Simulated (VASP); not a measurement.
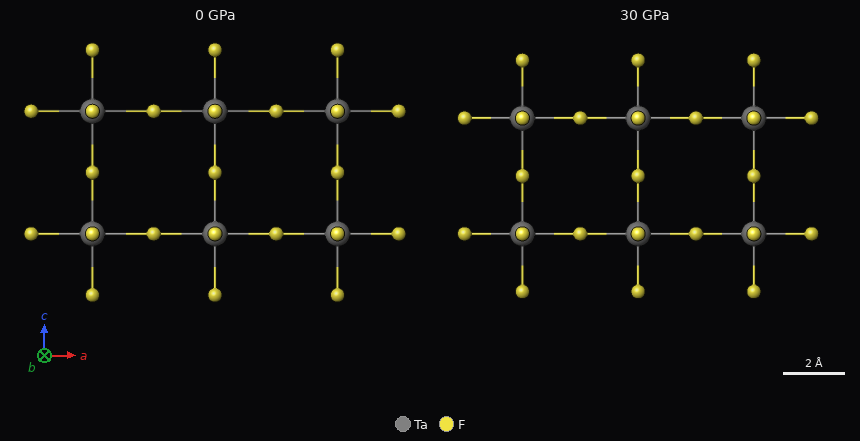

Crystalline TaF$_{3}$ (set up in Pm-3m), relaxed (cell and atoms) at several target pressures. The picture shows the first and the last member. The picture is a ball-and-stick view of the cell of the calculation, repeated 2 × 1 × 1 with one cell outlined, seen along the b axis.

Computed with VASP 6.6.1: PBEsol, VASP PAW PBE potentials, recommended. (plane-wave cutoff 600 eV; k-point mesh 5 × 5 × 5; occupations fermi-dirac; smearing width 0.05 eV; no spin polarisation)

```tsv
pressure (GPa)	volume (Å³/atom)	a (Å)
0	16.937	4.077
2	16.664	4.055
5	16.291	4.024
10	?	?
20	14.911	3.907
30	14.250	3.849
```

**One row is withheld. What does the calculation give there?**

Murnaghan's form V = V₀(1 + B′P/B₀)^(−1/B′), with V₀ = 16.937 Å³ from the row at zero pressure, fits the other rows with B₀ = 119 GPa and B′ = 4.14 (largest miss 0.003 Å³). At 10 GPa it gives 16.937 × (1 + 4.14 × 10/119)^(−1/4.14) = 15.759 Å³ per atom. The calculation gives 15.754 Å³/atom (a = 3.979 Å). The estimate is 0.005 Å³/atom too high. From the first member to the last: F–Ta 2.038 → 1.924 Å.

The whole series:

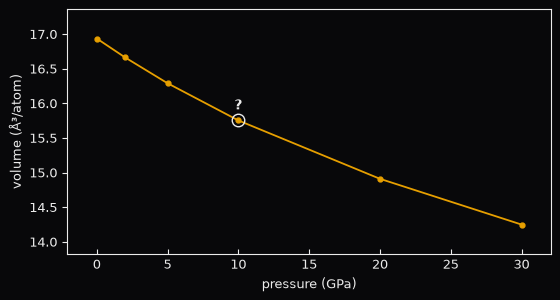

Run times: 6 timed runs behind this (PBEsol cell relaxation; inputs of 4 atoms) took 19 to 32 s of wall time each (median 27 s), on one MPI rank of Intel Xeon Platinum 8488C (Sapphire Rapids). Launch command: `mpirun -np 1 vasp_std > vasp.out`. The hosts were shared with other jobs.
